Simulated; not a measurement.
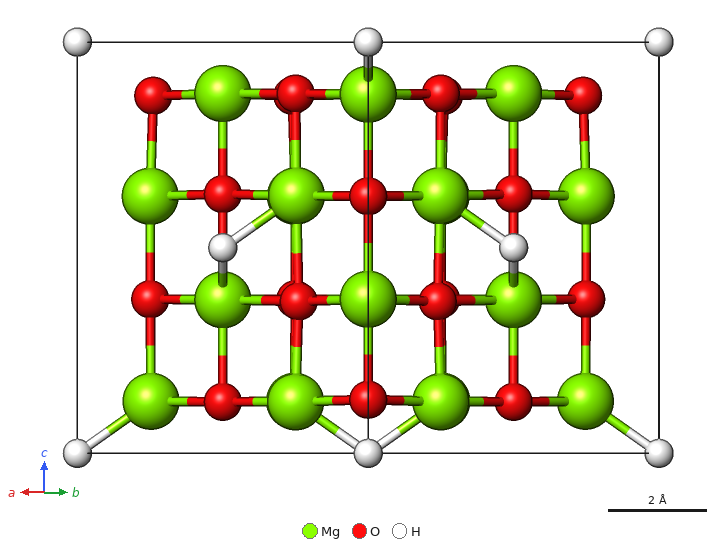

A ball-and-stick rendering, viewed along [110]. The conventional unit cell is outlined; an atom on or near a face, edge or corner is repeated at each equivalent position.

Lattice: a = 8.428 Å, b = 8.428 Å, c = 8.428 Å, α = 90.00°, β = 90.00°, γ = 90.00°.

Treated as bonds: H–Mg up to 2.34 Å, Mg–O up to 2.62 Å (cut-off distances).

The composition is Mg$_{8}$HO$_{8}$.

Which of the Bravais lattices applies?

Answer. Face-centred cubic.

To which atoms is each O bonded?

Answer. Each O has six Mg in an octahedral arrangement at about 2.1 to 2.2 Å.

In how many dimensions do the bonds extend?

Answer. The bonds build a three-dimensional framework.

Provenance: a structure listed in the Materials Project, repeated into a supercell with a point defect put in. The cell was then strained or its atoms displaced on purpose. The atoms were relaxed in a fixed cell with DFT PBEsol, scalar-relativistic, plane waves, PAW.

Time and hardware: the PBEsol relaxation behind this (17 atoms in its input) took 21 s of wall time on 4 threads of Arm Neoverse V1, with a peak memory of 0.61 GiB. The host was shared, so the time is rough. The program was a development build.
